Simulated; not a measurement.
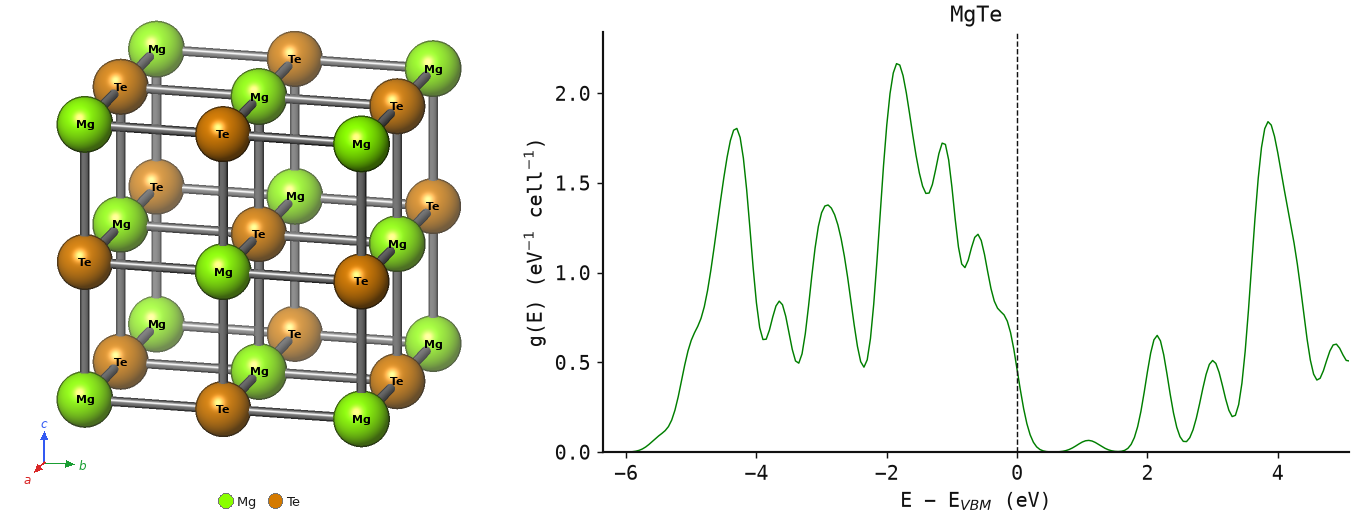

Density of states, beside the structure. Energies are counted from the top of the valence band. The curve is built from the levels of the k mesh with Gaussians 0.4 eV wide, which also blur the band edges.

Structure: MgTe, space group Fm-3m, 2 atoms in the cell, hydrostatic strain −0.9%; a = 4.17 Å, b = 4.17 Å, c = 4.17 Å, α = 60.00°, β = 60.00°, γ = 60.00°.

DFT, HSE06, plane waves, PAW, no spin polarisation, 6×6×6 k mesh, 420 eV cutoff.

### Is there a gap at the Fermi level, and how wide?

There is a gap; over the k points computed it is 1.09 eV (indirect; the smallest direct gap is 3.15 eV).

### Where is the tallest peak of the filled states in the window?

Within the window shown, the tallest peak of the filled states lies 1.8 eV under the valence-band top, at about 2.2 states per eV and cell.

### How wide is the upper valence band?

The upper group of valence states starts about 5.4 eV under the valence-band top, with a gap beneath it; it holds about 6 electrons a cell.

Spin-orbit coupling is left out, which matters for Te.

Run time: the HSE06 single point behind this (2 atoms in its input) took 24 s of wall time on 4 threads of Intel Xeon Platinum 8488C (Sapphire Rapids). The command was `dft run input.yaml --threads 4 --pin off --max-ram 4608MiB --backend cpu --events-out ev --progress --plain --runs-dir out`. The host was shared, so the time is rough. The program was a development build.
